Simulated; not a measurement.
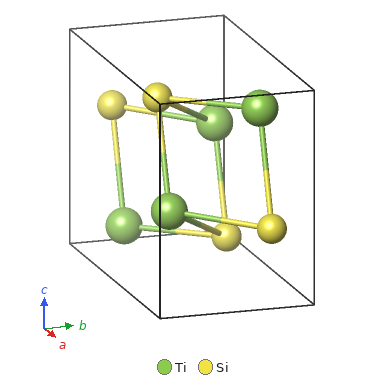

System: TiSi, space group Pnma (No. 62). The picture shows the cell.

Structure:
```
CELL_PARAMETERS angstrom
6.50165 0.00000 0.00000
0.00000 3.63548 0.00000
0.00000 0.00000 4.98819
ATOMIC_POSITIONS crystal
Ti 0.67599 0.25000 0.37139
Ti 0.32401 0.75000 0.62861
Ti 0.82401 0.75000 0.87139
Ti 0.17599 0.25000 0.12861
Si 0.54389 0.25000 0.85535
Si 0.45611 0.75000 0.14465
Si 0.95611 0.75000 0.35535
Si 0.04389 0.25000 0.64465
```

Computed with an electronic-structure code: one atom of a crystal moved along a line, all else fixed, by plane-wave density functional theory with PAW datasets, free energies less that of the undisturbed cell; scalar-relativistic. Level: r2SCAN, no spin polarisation.

```
       setting                              value
   wave cutoff                             500 eV
        k mesh                             6×12×8
   occupations                           Gaussian
smearing width                            0.15 eV
       k shift             (0, 0, 0) (mesh steps)
         start                            relaxed
    moved atom                                  1
     direction  (0, 0, 1) (Cartesian unit vector)
```

Predict the energy change and force along the direction (sum over moved atoms) against displacement. The displacement takes the values −0.10, −0.06, 0.00, 0.08 Å.

The energy rises on both sides of the starting structure, which is therefore the lowest of these points. The energy change is 0.0596 eV/cell at displacement −0.10 Å and 0.0378 eV/cell at 0.08 Å; the lowest computed point is at displacement 0.00 Å (0.0000 eV/cell), and no other minimum shows. The force along the direction (sum over moved atoms) falls from 1.18 eV/Å at displacement −0.10 Å to −0.96 eV/Å at 0.08 Å, and changes sign near 0.00 Å.

| displacement (Å) | energy change (eV/cell) | force along the direction (sum over moved atoms) (eV/Å) |
| --- | --- | --- |
| −0.10 | 0.0596 | 1.18 |
| −0.06 | 0.0218 | 0.71 |
| 0.00 | 0.0000 | 0.01 |
| 0.08 | 0.0378 | −0.96 |

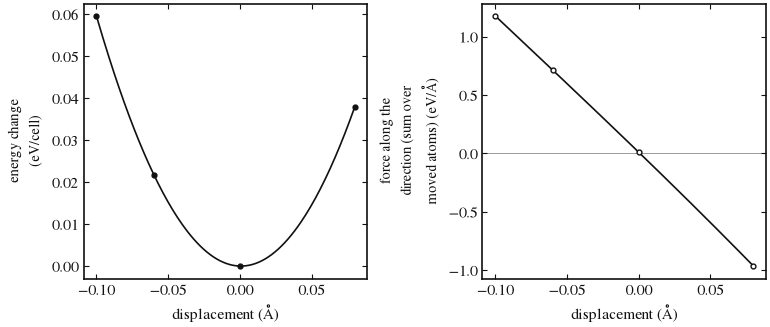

Run times: 4 of the runs behind this (r2SCAN single point; inputs of 8 atoms) took 45 s to 2.1 min of wall time each, on 2 threads of Arm Neoverse V1 or Intel Xeon Platinum 8488C (Sapphire Rapids). Launch command: `dft run input.yaml --threads 2 --pin off --max-ram 5120MiB --backend cpu --events-out ev --progress --plain --runs-dir out`. The hosts were shared, and the program was a development build.
